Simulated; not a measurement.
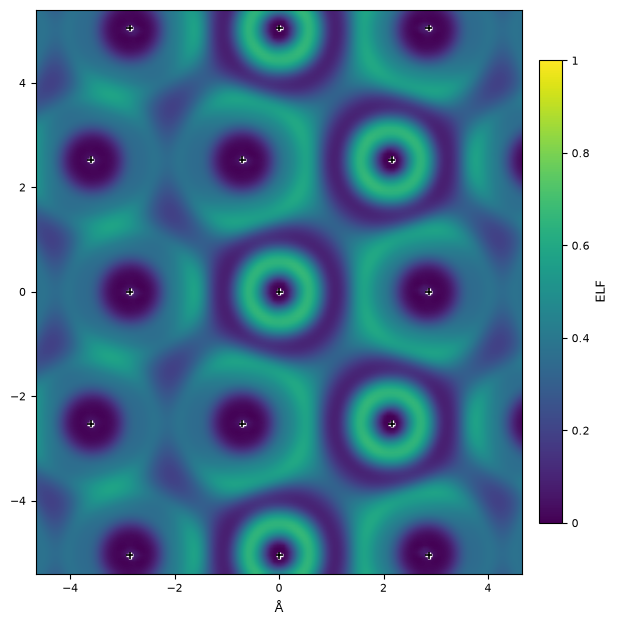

The electron localisation function on a plane through atoms (crosses mark nuclei in the plane).

All numbers below come from DFT r2SCAN, scalar-relativistic, plane waves, PAW.

Candidates:
A. FeCo$_{3}$, a = 2.47 Å, b = 2.47 Å, c = 7.06 Å, α = 90.00°, β = 90.00°, γ = 90.00°. Space group P4/mmm; a cell that goes back to a database of computed crystals (as listed there, or changed since), not necessarily the ambient phase; not relaxed (largest force 0.4 eV/Å); computed pressure about 7 GPa in this cell; spin-polarised.
B. AlGa$_{3}$N$_{4}$, a = 4.47 Å, b = 4.47 Å, c = 4.47 Å, α = 90.00°, β = 90.00°, γ = 90.00°. Space group P-43m; a cell that goes back to a database of computed crystals (as listed there, or changed since), not necessarily the ambient phase.
C. TiGe$_{2}$, a = 5.03 Å, b = 8.62 Å, c = 8.75 Å, α = 90.00°, β = 90.00°, γ = 90.00°. Space group Fddd; computed without spin polarisation.

Which candidate gave the map?

Answer. Candidate C: TiGe$_{2}$ on the (101) plane of the conventional cell, which holds Ti and Ge. Ti–Ge (2.62 Å): the ELF is about 0.40 at the midpoint. Ge–Ge (2.63 Å): the ELF reaches about 0.60 near the midpoint.

Wall times: r2SCAN cell relaxation (2 runs, 6 to 8 atoms), 68 s to 11 min each on 1 to 2 threads; r2SCAN single point (4 atoms), 7.9 min on one thread. They ran on Arm Neoverse V1 or Intel Xeon at 2.5 GHz (Skylake/Cascade Lake). Each time covers all that its run computed. The hosts were shared, and the program was a development build.
